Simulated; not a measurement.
## Electronic structure of ZrO₂ in real space

```
CELL_PARAMETERS angstrom
3.58445 0.00000 0.00000
0.00000 0.00000 5.17877
-3.58445 -3.58445 0.00000
ATOMIC_POSITIONS crystal
Zr 0.01416 0.75000 0.99639
Zr 0.01416 0.25000 0.49639
O 0.41932 0.95123 0.52343
O 0.49992 0.45123 0.49712
O 0.41932 0.04877 0.02343
O 0.49992 0.54877 0.99712
```

Space group Pc; a point of a scan over the structure, not its minimum; not relaxed (largest force 1.3 eV/Å); computed pressure about 4 GPa in this cell; PAW files of the earlier set (soft_1).

These are results of DFT PBEsol, scalar-relativistic, plane waves, PAW, not measurements.

Core electrons are frozen (PAW), and the valence fields are smoothed inside the atomic spheres.

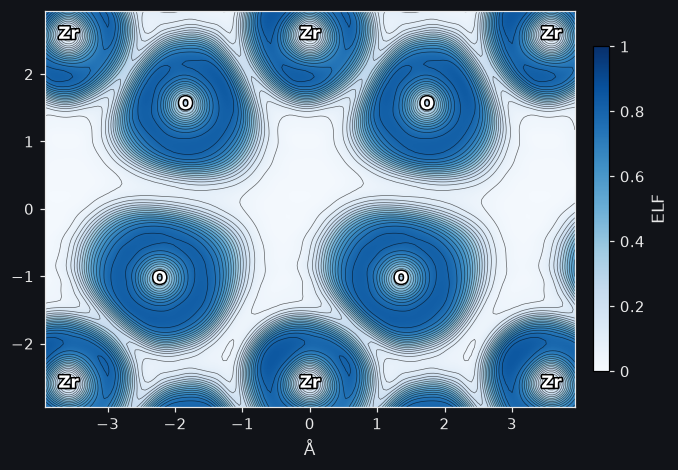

Figure 1. ELF on the (001) plane of the conventional cell.

**Interpret the plot.**

The section cuts through Zr and O sites.
Zr–O (2.03 Å): the ELF peaks at about 0.80 in the valence shell of O, 0.6 Å from its nucleus, and drops to about 0.25 between the two atoms (no localised pair shows between them).
Zr–O (2.12 Å): the ELF peaks at about 0.85 in the valence shell of O, 0.6 Å from its nucleus, and drops to about 0.20 between the two atoms (no shared electron pair shows on this line).
The features right at Zr lie inside the PAW spheres, where the map follows smoothed inner orbitals and isn't to be read closely.

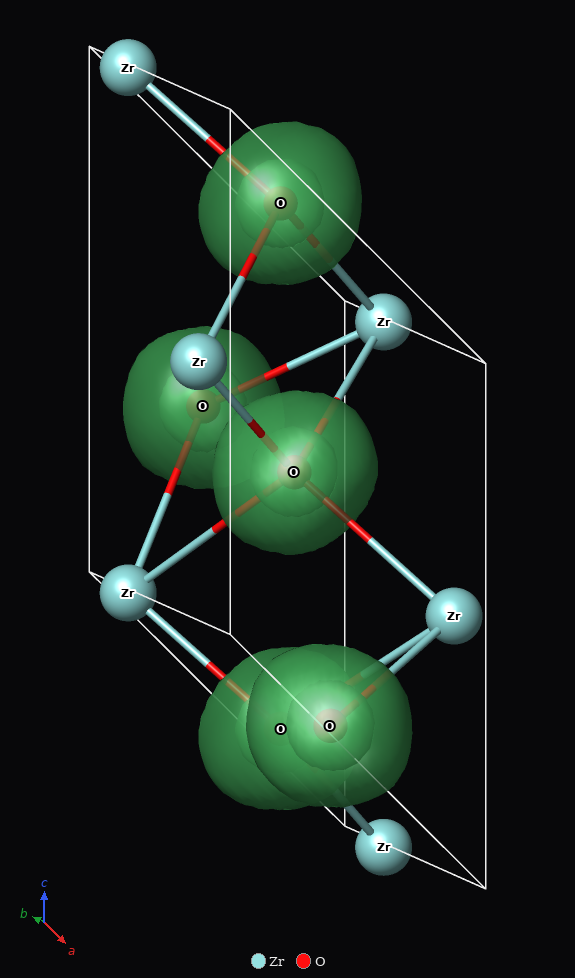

Figure 2. Isosurface of the electron localisation function at 0.75 (green), seen slightly off an axis. Core shells and regions of very low density are left out. Sticks mark near contacts.

**What do the ELF domains correspond to?**

The ELF exceeds this value in four regions wrapped around O (the valence shell of each), counted in one cell of 6 atoms. Regions shared between cells count once.

**Metal or insulator at this level of theory?**

It is gapped, with a Kohn–Sham gap of 3.7 eV at the computed k-points (the band edges may lie off the mesh, which would make the gap smaller).

Timing: the PBEsol single point behind this (6 atoms in its input) took 17 s of wall time on 2 threads of Arm Neoverse V1, with a peak memory of 0.42 GiB. Launch command: `dft run input.yaml --threads 2 --pin off --max-ram 4096MiB --backend cpu --events-out ev --progress --plain --runs-dir out`. The host was shared, and the program was a development build.
